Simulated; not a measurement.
SrNi₂As₂. A set of calculations on one system.

Space group I4/mmm; not relaxed (largest force 0.4 eV/Å); the calculation finds a residual pressure of about 2 GPa at this fixed cell; computed without spin polarisation. The cell comes from a database of computed structures, not from a measurement.

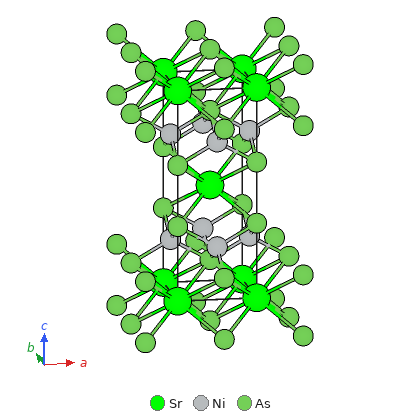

The conventional cell.

Input

```
crystal:
  lattice:
    - [0.0, -4.073255465, 0.0]
    - [4.073255465, 0.0, 0.0]
    - [-2.0366277325, 2.0366277325, 5.4956000884]
  atoms:
    - { symbol: Sr, position: [0.0, 0.0, 0.0] }
    - { symbol: Ni, position: [0.75, 0.25, 0.5] }
    - { symbol: Ni, position: [0.25, 0.75, 0.5] }
    - { symbol: As, position: [0.64527323, 0.64527323, 0.29054646] }
    - { symbol: As, position: [0.35472677, 0.35472677, 0.70945354] }
basis:
  ecutwfc: 500
  fft_grid_basis: typed
kpoints:
  mp_grid: { grid: [10, 10, 10] }
hamiltonian:
  xc: pbe
  pseudopotentials: { kind: paw }
scf:
  occupations: { method: gaussian, width: 0.05 }
output:
  forces: true
  stress: true
  eigenvalues: true
  bader: true
  write_density: true
  volumetric_format: npy
  elf: true
```

Launched as:

```sh
dft run input.yaml --threads 2 --pin off --max-ram 4096MiB --backend cpu --events-out ev --progress --plain --runs-dir out
```

The picture shows the conventional cell (a = 4.07 Å, b = 4.07 Å, c = 10.99 Å, α = 90.00°, β = 90.00°, γ = 90.00°).

The calculation used DFT PBE, scalar-relativistic, plane waves, PAW.

Core electrons are frozen (PAW), so the maps are meaningful between the atoms, not at the nuclei.

### 1. Bonding charge

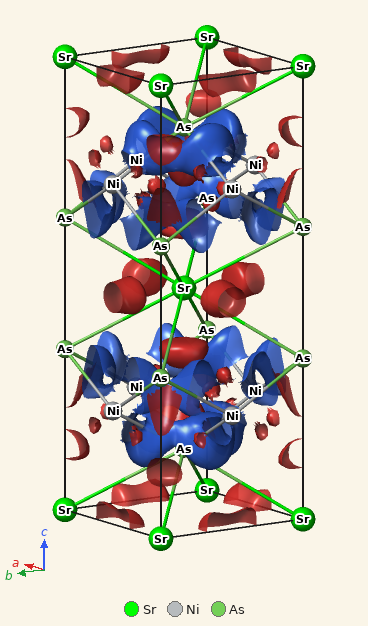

Density of the crystal less the sum of free-atom densities: blue surfaces at +0.02 and red ones at −0.02 e/Å³, in the conventional cell seen at an oblique angle (the regions close to the nuclei are left out). Cores are masked to 1.0 Å (Sr), 0.8 Å (Ni) and 0.8 Å (As).

Q: What does the deformation density say about the bonding?

A: As–Ni (2.34 Å): Δρ is +0.06 e/Å³ at the midpoint.
Ni–Ni (2.88 Å): Δρ is +0.007 e/Å³ at the midpoint.
As–Sr (3.29 Å): Δρ is about zero at the midpoint, so little or no bond charge builds up halfway.
Ni–Sr (3.42 Å): Δρ is −0.013 e/Å³ at the midpoint.
Over the whole cell, outside the masked cores, the largest gain, 0.06 e/Å³, lies 1.2 Å from a nickel nucleus and 1.2 Å from an arsenic one, and the largest loss lies at the edge of the masked core of As.
The rearranged charge, half the integral of |Δρ|, is about 0.14 e an atom.
Bader charges: Sr +1.36, Ni −0.05 and As −0.63 e.

### 2. States by energy

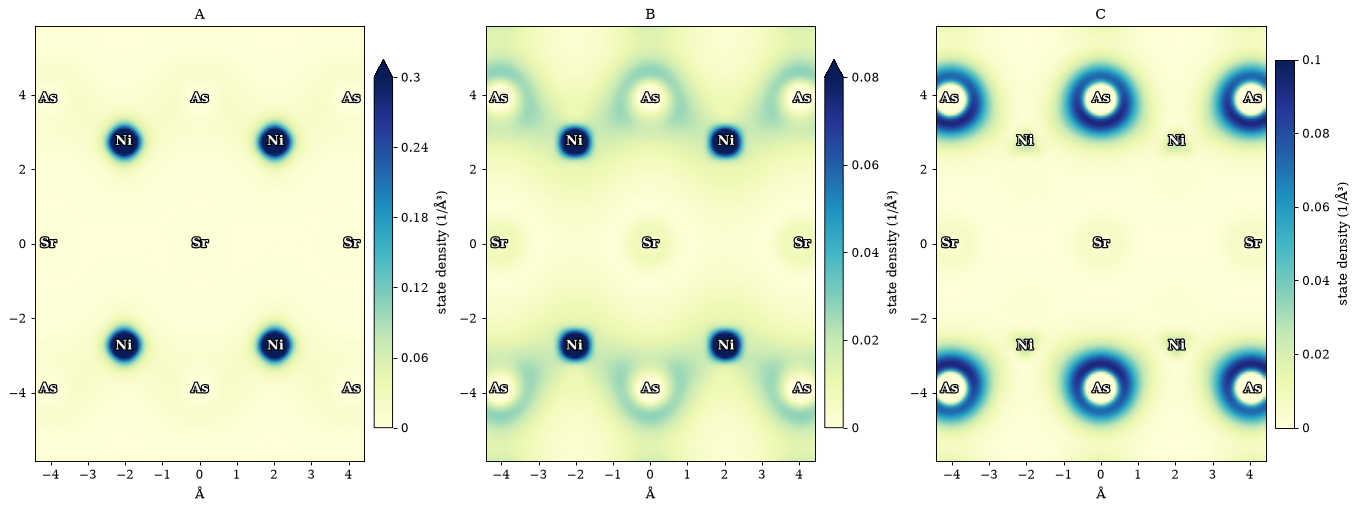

SrNi₂As₂: densities of the states in three energy windows, on the (100) plane of the conventional cell.

Q: The windows, about the Fermi level, are −12.9 to −10.6 eV, −5.9 to −3.9 eV and −3.9 to −2.0 eV. Which panel shows which?

A: Panel A: −3.9 to −2.0 eV, the middle third of the occupied valence band, mainly Ni 3d (65 %) and As 4p (30 %).
Panel B: −5.9 to −3.9 eV, the lower third of the occupied valence band, mainly As 4p (60 %), Ni 3d (20 %) and Ni 4s (10 %).
Panel C: −12.9 to −10.6 eV, a separate group of bands, mainly As 4s (80 %) and Ni 4s (10 %).
The characters are Löwdin shares on a minimal set of atomic orbitals.

### 3. Moving an atom

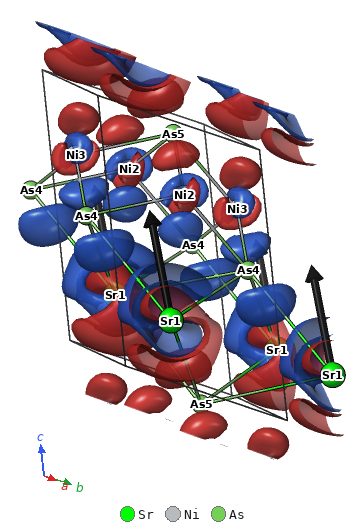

Sr1 was moved by 0.05 Å roughly along [0 0 1] in the axes of the cell drawn (arrow, not to scale). Change of the density less the rigid motion of the neutral atom's own density: blue surfaces at +0.001 and red ones at −0.001 e/Å³, in the cell of the calculation (origin moved) seen slightly off an axis.

Not relaxed before the move (largest force component 0.4 eV/Å).

Q: How do the electrons respond beyond following the atom?

A: About 0.02 e is rearranged in the cell. Outside the cores the largest gain lies at the edge of the masked cores of Sr and As, and the largest loss lies at the edge of the masked core of Sr.

Q: How much does the computed force on the atom change?

A: The force on it changes by 0.18 eV/Å along the move, against it: a stiffness of about 3.5 eV/Å² for this sublattice shift.

### 4. Change of volume

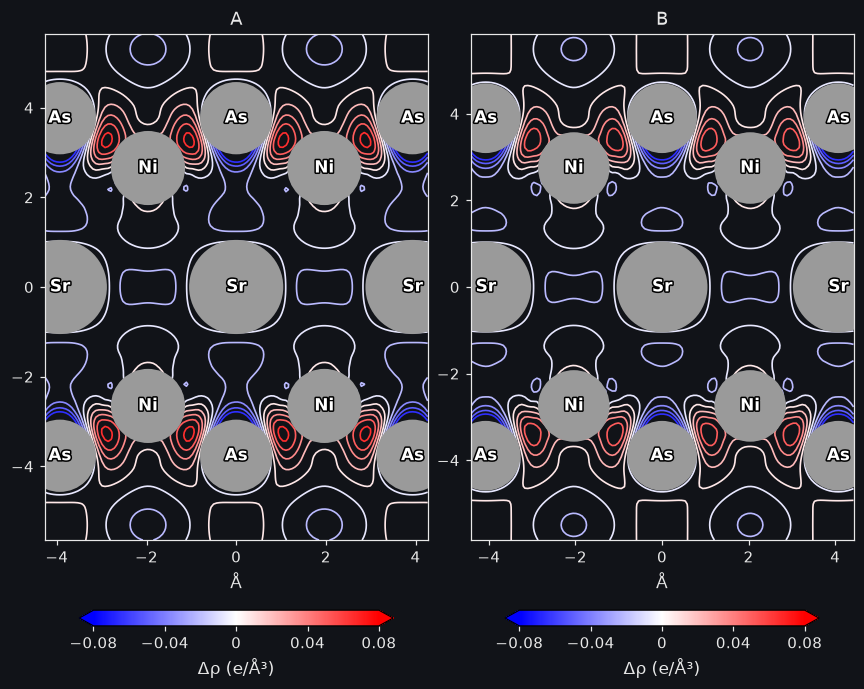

SrNi₂As₂: deformation density on the (100) plane of the conventional cell at two volumes, with the same fractional coordinates and one colour scale. Grey discs cover the cores. Panel A has 90 % of the volume of panel B.

Q: How do bonds, bonding charge and pressure respond to this change of volume?

A: From B to A, As–Ni goes from 2.34 to 2.26 Å, and Δρ at its midpoint from +0.06 to +0.07 e/Å³.
The pressure is 2 GPa in B and 16 GPa in A.
Bader charges in B: Sr +1.36, Ni −0.05 and As −0.63 e; in A: Sr +1.30, Ni −0.09 and As −0.56 e.
The rearranged charge is 0.14 e an atom in B and 0.14 e in A.
The scaled cell isn't relaxed: forces reach 1.4 eV/Å.

### 5. Putting it together

Charge passes from Sr (Pauling electronegativity 0.95, the largest loss an atom) to As (2.18, the largest gain), the direction that the scale predicts; the Bader charges fall short of whole formal charges, as they usually do. The two pressures give a mean stiffness −ΔP/Δln V of about 127 GPa over this range, with the atoms held at their fractional positions.

Cost: 4 timed runs behind this (inputs of 5 atoms) needed 42 s to 4.7 min of wall time each, on 2 threads of Arm Neoverse N1. The hosts were shared, so the times are rough. The program was a development build.
